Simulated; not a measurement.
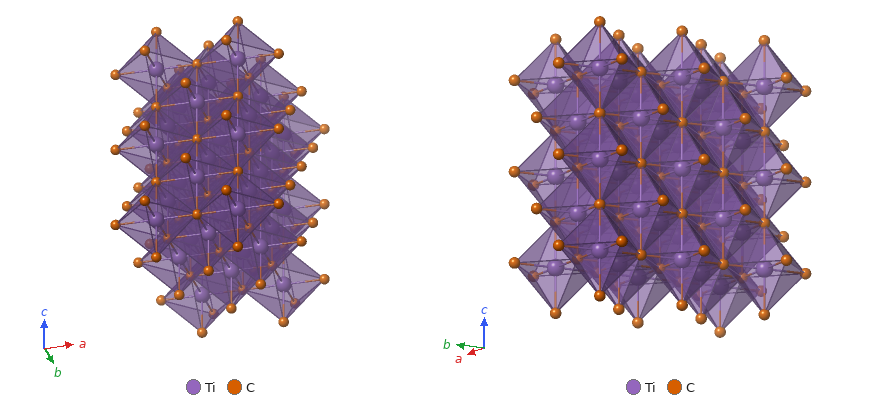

Polyhedra are drawn about Ti (bonds: C–Ti below 2.4 Å); other atoms are plain spheres. Two views of the same piece.

System TiC (space group Fm-3m, No. 225); source of the atomic positions: coordinates from a relaxation with DFT PBE, scalar-relativistic, plane waves, PAW.

Sharing among the drawn polyhedra:

| site | polyhedron | corner-sharing neighbours | edge-sharing | face-sharing | bond (Å) |
| --- | --- | --- | --- | --- | --- |
| Ti | TiC6 octahedron | 6 | 12 | 0 | 2.17 |

They form a three-dimensional framework of corner- and edge-sharing octahedra.

Cost: the PBE cell relaxation behind this took 2 min (wall time) on one thread of Intel Xeon Platinum 8488C (Sapphire Rapids). Shared host; development build.
